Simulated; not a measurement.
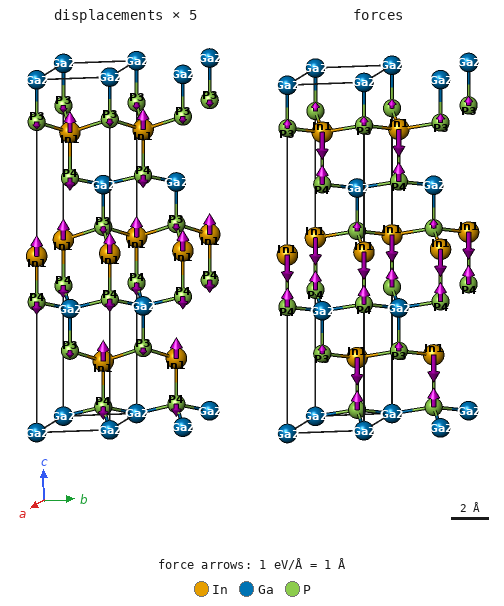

Left: a symmetric starting cell of InGaP2, with purple arrows for the displacements applied to it (without the part that the change of the cell carries along). Right: the displaced structure with the computed forces. Besides, the cell is strained by −1.3 % along c and +4.7 % across it (volume +8.2 %). The picture is a ball-and-stick view of the conventional cell (3 times the calculation's cell), repeated 1 × 2 × 1 with one cell outlined, seen slightly off an axis. Lengths and directions refer to the drawn axes.

Theory: DFT PBE, scalar-relativistic, plane waves, PAW. Settings: plane-wave cutoff 420 eV; k-point mesh 12 × 12 × 12; occupations gaussian; smearing width 0.05 eV; no spin polarisation.

Q: Describe the distortion and the response.

A: Atoms are displaced by up to 0.24 Å (root mean square over those that move 0.15 Å) relative to the cell: Ga2 0.01 Å along −c, In1 0.24 Å along +c, P4 0.15 Å along −c. No relaxation follows. The starting cell wasn't computed here and needn't be at equilibrium, so the pressure needn't be due to the change alone. Some distances before and after: In–P 2.582 → 2.938 Å, Ga–P 2.454 → 2.520 Å, Ga–P 2.376 → 2.422 Å. The space group stays R3m (No. 160). The pressure is −3.6 GPa (not all of it need come from the change, since the unchanged cell can be under pressure at this level too). The principal stresses (compression positive) are −2.7 GPa along c and −4.0 GPa across it. The largest force is 1.6 eV/Å, on In1, along −c. The forces point straight back along the displacements (cosine −1.00).

Timing: the PBE single point behind this (4 atoms in its input) took 17 s of wall time on one thread (processor not recorded). Command: `dft run input.yaml --threads 1 --pin off --max-ram 1331MiB --backend cpu --events-out ev --progress --plain --runs-dir out`. The program was a development build.
